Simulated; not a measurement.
**CoSi₂: a failed or faulty run and its cure**

System: CoSi₂ (I4/mmm, 3 atoms in the cell).
Method of run A: DFT, PBEsol, plane waves, PAW.

The structure derives from an entry of the Crystallography Open Database. Text and figures count atoms from 1; the logs count them from 0 in places.

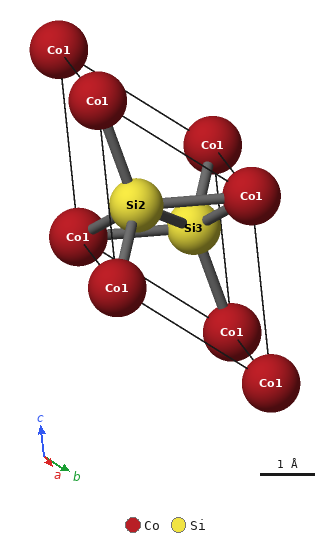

**Figure 1.** The structure (ball-and-stick view of the reduced cell, seen slightly off an axis; atoms are numbered from 1 in the order of the input). Near neighbours in the crystal (not all of them lie inside the picture): Co has 8 Si at 2.20 Å; Si has 4 Co at 2.20 Å and 6 Si at 2.52 to 2.59 Å.

**Input file, run A**
```yaml
crystal:
  lattice:
    - [0.0, 2.5234412624, 2.5898476114]
    - [2.5234412624, 0.0, 2.5898476114]
    - [2.5234412624, 2.5234412624, 0.0]
  atoms:
    - { symbol: Co, position: [0.0, 0.0, 0.0] }
    - { symbol: Si, position: [0.25, 0.25, 0.25] }
    - { symbol: Si, position: [0.75, 0.75, 0.75] }
basis:
  ecutwfc: 420
kpoints:
  mp_grid: { grid: [16, 16, 16] }
hamiltonian:
  xc: pbesol
scf:
  occupations: { method: gaussian, width: 0.15 }
  mixing: { algorithm: anderson, beta: 1.5, ndim: 1, preconditioner: none }
  max_iter: 60
output:
  forces: true
  eigenvalues: true
  stress: true
```

Launched with:
```bash
dft run input.yaml --threads 2 --pin off --max-ram 5120MiB --backend cpu --events-out ev --progress --plain --runs-dir out
```

Hardware: 2 threads of Intel Xeon (Granite Rapids), 192 GiB of memory available, shared host.

**Output (run A)**
```
Error: invalid value for `scf.mixing.beta`: must be finite and in (0, 1]; got 1.5
```

Diagnose this run and give a change of the input that cures it.

This input holds a deliberate fault: mixing far too strong (`scf.mixing`). Undamped mixing lets the charge slosh. The program refused the input: “invalid value for `scf.mixing.beta`: must be finite and in (0, 1]; got 1.5”

A run of the same system that converges differs from this input as follows (lines with − go, lines with + come):
```diff
-  mixing: { algorithm: anderson, beta: 1.5, ndim: 1, preconditioner: none }
-  max_iter: 60
```

**Output, shortened to warnings, some set-up lines, iterations and results (run B)**
```
Basis set: ecut = 420 eV, 625 PW (Γ), exchange–correlation on 50×50×48 points (8 copies of the dense FFT grid, shifted against one another)
Symmetry: 16 space group operations
k-points: 349 of 4096
Initial density: superposition of atomic densities (neutral atoms: chi_scale 0, normalization atom), corrected by the library's trained network
[...]
SCF iter   1: F=—  HF=-6337.318072 eV  |F-HF|=—  |Δ(HF+E_count)|=         —  Δρ=1.94e-2  dr2=8.82e-2  ethr=1.77e-3  ⟨swp⟩=5.0  Hψ=30215  notcnv=0
SCF iter   2: F=—  HF=-6337.309004 eV  |F-HF|=—  |Δ(HF+E_count)|=   9.07e-3  Δρ=6.24e-3  dr2=1.28e-2  ethr=3.53e-4  ⟨swp⟩=1.9  Hψ=9107  notcnv=0  defer=7
SCF iter   3: F=—  HF=-6337.307493 eV  |F-HF|=—  |Δ(HF+E_count)|=   1.51e-3  Δρ=1.45e-3  dr2=1.18e-3  ethr=5.13e-5  ⟨swp⟩=1.0  Hψ=5862  notcnv=0  defer=7
SCF iter   4: F=—  HF=-6337.307424 eV  |F-HF|=—  |Δ(HF+E_count)|=   6.92e-5  Δρ=5.61e-4  dr2=1.06e-4  ethr=4.74e-6  ⟨swp⟩=2.8  Hψ=9179  notcnv=0  defer=7
SCF iter   5: F=—  HF=-6337.307420 eV  |F-HF|=—  |Δ(HF+E_count)|=   4.47e-6  Δρ=1.20e-4  dr2=5.33e-6  ethr=4.25e-7  ⟨swp⟩=2.0  Hψ=9980  notcnv=0  defer=7
SCF iter   6: F=—  HF=-6337.307411 eV  |F-HF|=—  |Δ(HF+E_count)|=   8.42e-6  Δρ=6.04e-5  dr2=7.56e-7  ethr=2.13e-8  ⟨swp⟩=2.5  Hψ=10709  notcnv=0  defer=7
SCF iter   7: F=—  HF=-6337.307411 eV  |F-HF|=—  |Δ(HF+E_count)|=   3.64e-8  Δρ=2.03e-5  dr2=1.01e-7  ethr=3.02e-9  ⟨swp⟩=2.6  Hψ=9586  notcnv=0  defer=7
SCF iter   8: F=-6337.307411 eV  HF=-6337.307411 eV  |F-HF|=1.78e-9  |Δ(HF+E_count)|=   1.16e-8  Δρ=3.39e-6  dr2=2.62e-9  ethr=4.00e-10  ⟨swp⟩=4.7  Hψ=20229  notcnv=0
SCF 1 converged in 8 iterations: F = -6337.307411 eV  dr2 = 2.62e-9
SCF converged after 8 iterations
Free energy (F): -6337.307411 eV
Harris-Foulkes:  -6337.307411 eV  (|F-HF|=1.78e-9)
Internal energy: -6337.297653 eV  (E = F + TS)
E sigma→0 (E₀):  -6337.302532 eV
Entropy (-TS):   -0.009758 eV (-3.253 meV/atom)
Fermi energy:    15.397130 eV
--- Per-component energies (eV) ---
  E_band       = -230.894563
  E_kinetic    = 561.699822
  E_local      = -3922.303791  (includes V_loc(G=0)·N_el)
  E_nonlocal   = 507.022424
  E_hartree    = 1717.137449
  E_xc         = -277.263330
  E_vxc        = -311.641142  (∫ρ·V_xc dr)
  E_paw        = -2484.408733  (= ΣΔE_a)
  E_vpaw       = -499.942917  (= ΣTr[D̂ρ^β])
  E_aug_tail   = 0.000044  (compensation charges beyond the density's cutoff)
  E_ewald      = -2439.433078
  E_core_change = 0.251541  (= ΣΔE_core)
  E_smearing   = -0.009758  (= −TS)
  E_closure    = 0.000000  (closes the sum)
  Σ components = -6337.307411   (vs F -6337.307411, Δ=0.00e0)
--- Forces (eV/Å), atoms counted from 1 ---
  atom   1  Co     0.00000000     0.00000000     0.00000000
  atom   2  Si    -0.00000000     0.00000000    -0.00000000
  atom   3  Si    -0.00000000     0.00000000     0.00000000
  max |Σ_I F_I| component: 1.11e-16 eV/Å
--- Stress (GPa, compression-positive) ---
       34.188561       0.000000      -0.000000
        0.000000      34.188561      -0.000000
       -0.000000      -0.000000      30.546857
  P = ⅓ Tr σ = 32.9747 GPa (329.747 kbar)
```

**The two runs side by side**

```csv
quantity,run A,run B
outcome,refused,converged
free energy per atom (eV),–,−2112.4358
gap on the mesh (eV),–,0.00
pressure (GPa),–,32.97
volume per atom (Å³),–,10.99
largest force (eV/Å),–,0.000
SCF iterations,–,8
irreducible k-points,–,349
plane waves at Γ,–,625
```

Notes on run B: The run has no spin polarisation, so a magnetic state may lie lower. The cell is under a pressure of 33 GPa at this level, so it is not at its equilibrium volume.
